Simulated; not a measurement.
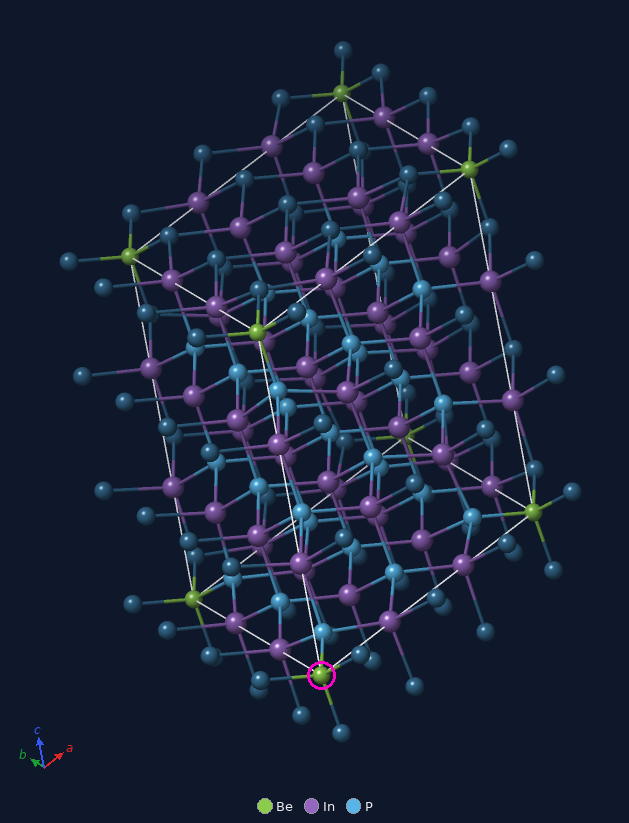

Shown here is a ball-and-stick view of the crystal, taken slightly off an axis. One simulation cell is framed, with atoms on its boundary repeated. Atoms of adjacent cells appear where they bond to atoms in the box, in fainter colours.

Contacts drawn as bonds: Be–P up to 2.64 Å, In–P up to 3.21 Å (cut-off distances).

The composition is BeIn₂₆P₂₇.

### To which atoms is each In bonded?

Four P in a tetrahedral arrangement.

### Which atom does the ring mark, and what are its neighbours?

It is the only beryllium atom in the cell, bonded to four P in a tetrahedral arrangement.

### How do the bonded atoms link up through the crystal?

The bonds build a three-dimensional framework.

### What coordination do the elements have?

Numbers of bonded neighbours, as drawn: P 4.

The initial geometry was a structure as deposited in the Crystallography Open Database, repeated into a supercell with a point defect put in. The atoms were relaxed in a fixed cell with the program, DFT, PBE, plane-wave PAW, scalar-relativistic, frozen cores.

Run time: the run behind this (54 atoms in its input) took 91 s of wall time on 4 threads of AMD EPYC 9R45 (Zen 5), with a peak memory of 6.3 GiB. The host was shared, so the time is rough. The program was a development build.
